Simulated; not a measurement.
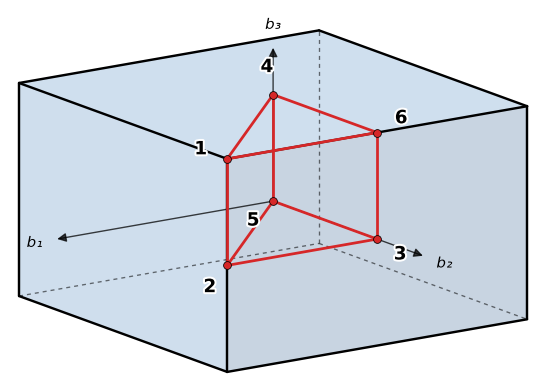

The first Brillouin zone of a primitive tetragonal lattice (tP; extended symbol tP1) is drawn with its special points numbered. Crystal: BaBrF, coordinates from a relaxation at fixed volume with DFT PBE, scalar-relativistic, plane waves, PAW. Symmetry computed with spglib at a tolerance of 0.002 Å; standard conventional cell.

a = 4.365 Å, b = 4.365 Å, c = 7.236 Å, α = 90.00°, β = 90.00°, γ = 90.00°.

Labels and path follow the convention of Hinuma et al. (2017), as computed by seekpath; the arrows show the directions of the reciprocal primitive vectors b₁, b₂, b₃, in which coordinates are given.

Give the label and coordinates of each numbered point.

| no. | label | coordinates |
| --- | --- | --- |
| 1 | A | (1/2, 1/2, 1/2) |
| 2 | M | (1/2, 1/2, 0) |
| 3 | X | (0, 1/2, 0) |
| 4 | Z | (0, 0, 1/2) |
| 5 | Γ | (0, 0, 0) |
| 6 | R | (0, 1/2, 1/2) |

Cost: the PBE fixed-volume relaxation behind this (6 atoms in its input) needed 36 s of wall time on one thread (processor not recorded). The program was a development build.
